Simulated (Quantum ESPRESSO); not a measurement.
# Ta₂N: 7 runs along one coordinate

System: Ta₂N (P-3m1, 3 atoms in the cell).
Method: Kohn-Sham DFT of a periodic cell, r2SCAN, SG15 PBE 1.2, no spin polarisation (Quantum ESPRESSO 7.5).

The 7 runs differ only in the geometry, by an even scaling of the cell at fixed fractional positions. The structure derives from a Materials Project entry.

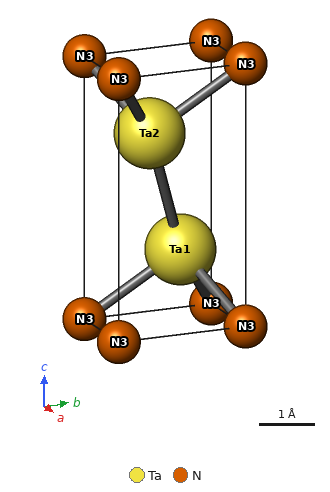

Figure 1. The structure of run 4 (ball-and-stick view of the cell of the calculation, seen slightly off an axis; atoms are numbered from 1 in the order of the input). An atom can appear more than once, as a periodic image.

## Input of run 4
```
&CONTROL
  calculation = 'scf'
  prefix = 'pwscf'
  outdir = './tmp'
  pseudo_dir = './pseudo'
  tstress = .true.
  disk_io = 'nowf'
/
&SYSTEM
  ibrav = 0
  nat = 3
  ntyp = 2
  ecutwfc = 88
  nbnd = 40
  input_dft = 'r2scan'
  occupations = 'smearing'
  smearing = 'fd'
  degauss = 0.00367493
  nosym = .true.
  nr1 = 36
  nr2 = 36
  nr3 = 60
/
&ELECTRONS
  conv_thr = 1d-08
  electron_maxstep = 120
  mixing_beta = 0.5
/
ATOMIC_SPECIES
Ta   180.9479 Ta_ONCV_PBE-1.2.upf
N     14.0070 N_ONCV_PBE-1.2.upf
CELL_PARAMETERS angstrom
   3.1128615060    0.0000000000    0.0000000000
  -1.5564307530    2.6958171426    0.0000000000
   0.0000000000    0.0000000000    4.8698410000
ATOMIC_POSITIONS crystal
Ta     0.3333333333    0.6666666667    0.2547110000
Ta     0.6666666667    0.3333333333    0.7452890000
N      0.0000000000    0.0000000000    0.0000000000
K_POINTS automatic
4 4 2 0 0 0
```

Command:
```bash
OMP_NUM_THREADS=1 mpirun -n 2 pw.x -nk 2 -in pw.in > pw.out
```

Lattice vectors (Å) and fractional positions of run 4:
```
   3.112862    0.000000    0.000000
  -1.556431    2.695817    0.000000
   0.000000    0.000000    4.869841
Ta  0.333333  0.666667  0.254711
Ta  0.666667  0.333333  0.745289
N   0.000000  0.000000  0.000000
```

Run 6 differs from it as follows:
```diff
-   3.1128615060    0.0000000000    0.0000000000
-  -1.5564307530    2.6958171426    0.0000000000
-   0.0000000000    0.0000000000    4.8698410000
+   3.1538249076    0.0000000000    0.0000000000
+  -1.5769124538    2.7312924890    0.0000000000
+   0.0000000000    0.0000000000    4.9339252043
```

## Results, with one run withheld

```tsv
run	volume per atom (Å³)	free energy per atom, from the lowest run given (meV)	pressure (GPa)
1	12.805	0.80	3.75
2	13.077	0.00	−2.75
3	13.350	9.65	−8.54
4	13.622	28.63	−13.73
5	13.895	55.95	−18.37
6	14.167	?	?
7	14.439	132.25	−26.25
```

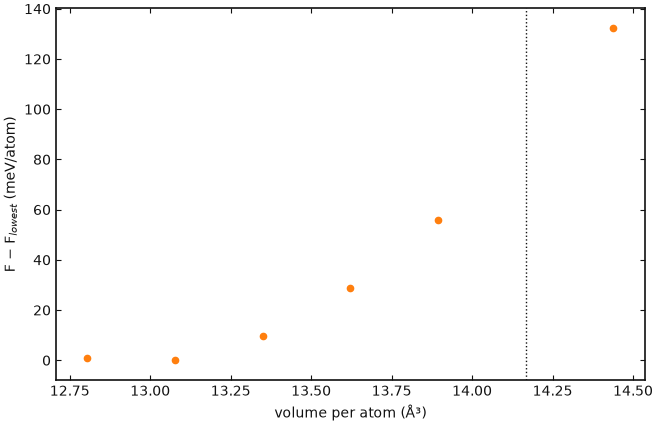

Figure 2. Free energy per atom of the runs given; the dotted line marks run 6.

Fit the runs given and predict run 6.

A cubic polynomial in V^(−2/3) (the Birch–Murnaghan form), fitted to the 6 runs given, misses them by at most 0.04 meV per atom. With x = V^(−2/3) − 0.17626 Å⁻², it reads F = 19.991 − 8395.7 x + 8.3737e+05 x² + 5.0166e+05 x³ (meV per atom). At run 6 it gives 90.76 meV per atom, and the run itself gives 90.75. The slope of the fit gives a pressure −dF/dV of −22.53 GPa there, and the run prints −22.53 GPa. The fit has its minimum at 12.959 Å³ per atom, where V d²F/dV² gives 305 GPa. Cell shape and fractional positions are held, so this is the stiffness under even scaling; the relaxed bulk modulus wasn't computed.

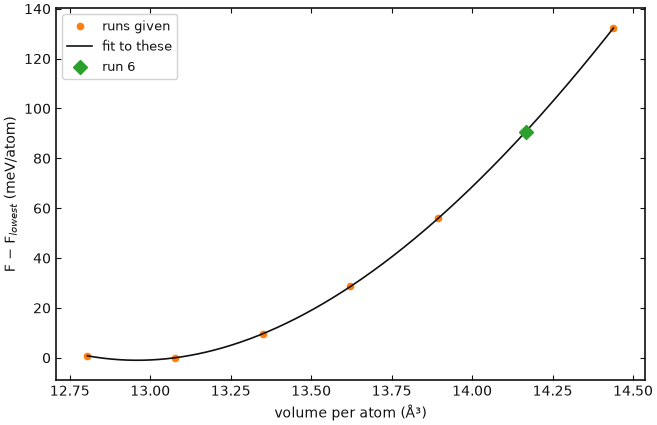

Figure 3. The fit and the withheld run.

## Some lines of the output (run 6)
```
[...]
     total energy              =   -1010.86245868 Ry
     total energy              =   -1010.86339367 Ry
     total energy              =   -1010.86361222 Ry
     total energy              =   -1010.86368915 Ry
     total energy              =   -1010.86380476 Ry
     total energy              =   -1010.86380605 Ry
     total energy              =   -1010.86380635 Ry
     total energy              =   -1010.86380636 Ry
     total energy              =   -1010.86380638 Ry
     the Fermi energy is    27.8175 ev
!    total energy              =   -1010.86380638 Ry
     The total energy is F=E-TS. E is the sum of the following terms:
     Computing stress (Cartesian axis) and pressure
          total   stress  (Ry/bohr**3)                   (kbar)     P=     -225.27
```

Notes: Further notes kept with the run: potentials made for another functional. Points of doubt noted for this run: coarse mesh; potentials made for another functional. Spin–orbit coupling is left out, which matters for Ta. The cell holds an odd number of electrons but the run has no spin polarisation. The k-point mesh may be coarse for a cell of this size, so the results may not be converged.

Cost: 7 timed runs behind this (r2SCAN single point; inputs of 3 atoms) took 70 s to 1.7 min of wall time each (median 80 s), on 2 MPI ranks of Intel Xeon Platinum 8375C (Ice Lake). The hosts were shared, so the times are rough.
